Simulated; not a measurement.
System: N on a slab of content AlCo.

Structure:
```
CELL_PARAMETERS angstrom
2.82260 0.00000 0.00000
0.00000 3.99170 0.00000
0.00000 0.00000 22.98760
ATOMIC_POSITIONS crystal
Al 0.00000 0.50000 0.36976
Co 0.50000 0.00000 0.36976
Al 0.00000 0.00000 0.45659
Co 0.50000 0.50000 0.45659
Al 0.00000 0.50000 0.54335
Co 0.50000 0.00000 0.54261
Al 0.00000 0.00000 0.63448
Co 0.50000 0.50000 0.62641
```

One of the inputs:
```
crystal:
  lattice:
    - [2.822585536, 0.0, 0.0]
    - [0.0, 3.991738746, 0.0]
    - [0.0, 0.0, 24.987608119]
  atoms:
    - { symbol: Al, position: [0.0, 0.5, 0.3401686131] }
    - { symbol: Co, position: [0.5, 0.0, 0.3401686131] }
    - { symbol: Al, position: [0.0, 0.0, 0.4200429798] }
    - { symbol: Co, position: [0.5, 0.5, 0.4200429798] }
    - { symbol: Al, position: [0.0, 0.5, 0.4998635796] }
    - { symbol: Co, position: [0.5, 0.0, 0.4991833069] }
    - { symbol: Al, position: [0.0, 0.0, 0.5836987154] }
    - { symbol: Co, position: [0.5, 0.5, 0.576274057] }
    - { symbol: "N", position: [0.5, 0.1666666667, 0.6349241066] }
basis:
  ecutwfc: 420
kpoints:
  mp_grid: { grid: [10, 7, 1] }
hamiltonian:
  xc: pbesol
scf:
  occupations: { method: gaussian, width: 0.1 }
output:
  forces: true
  eigenvalues: true
  write_density: true
  write_potential: true
  elf: true
  volumetric_format: npy
relax:
  adjacent_minimum: "off"
  f_tol: 0.03
  max_steps: 70
  constraints: [{ sites: [0, 1, 2, 3] }]
efield:
  axis: 3
  dipole_correction: true
  ramp_width: 0.04
```

Command:
```bash
dft run input.yaml --threads 2 --pin off --max-ram 5120MiB --backend cpu --events-out ev --progress --plain --runs-dir out
```

Calculation: adsorption at several starting sites on a slab cut from the named crystal, one adsorbate a surface cell, the lower planes held, the adsorption energy counts from the clean slab and the free, spin-polarised adsorbate, negative where bound, plane waves with PAW datasets, Γ-centred k mesh. Level: PBEsol, no spin polarisation.

- crystal formula: AlCo
- crystal space group number: 221
- Miller index h: 1
- Miller index k: 1
- Miller index l: 0
- top plane: AlCo
- bottom plane: AlCo
- planes: 4
- surface cell: (1, 1)
- slab thickness as cut: 5.99 Å
- vacuum: 17 Å
- surface area: 11.27 Å²
- wave cutoff: 420 eV
- k mesh: 10×7×1
- occupations: Gaussian
- smearing width: 0.1 eV
- boundary: dipole corrected
- adsorbate: N

Sites are named by a rule of distances and placed in fractions of the cell vectors a and b; the slab's top layers relax too; key: 1 = top site at (0.00, 0.00); 2 = hollow site at (0.50, 0.17); 3 = bridge site at (0.75, 0.25).

Predict the adsorption energy of each starting site.

The adsorbate slid sideways from no. 3 (by 0.8 Å). Among these starts the lowest are no. 2 and no. 3, which are equal within what the calculation resolves; no. 1 is 3.349 eV higher. In rising order: no. 2 (−5.195), no. 3 (−5.195), no. 1 (−1.846), in eV. The height over highest slab atom, in Å, is 1.521 for no. 1, 0.778 for no. 2 and 0.776 for no. 3. The lateral move, in Å, is 0.00 for no. 1, 0.01 for no. 2 and 0.79 for no. 3.

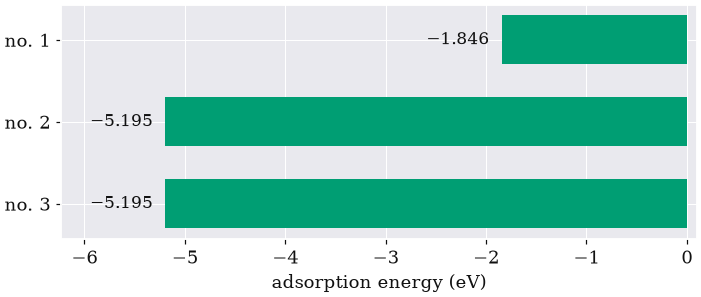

Note: no spin polarisation, a magnetic state may lie lower; xc potential rough in thin density.

Time and hardware: 4 timed runs behind this (PBEsol relaxation; inputs of 8 to 9 atoms) took 3.8 to 16 min of wall time each, on 2 threads of Intel Xeon at 2.5 GHz (Skylake/Cascade Lake). The hosts were shared with other jobs. The program was a development build.
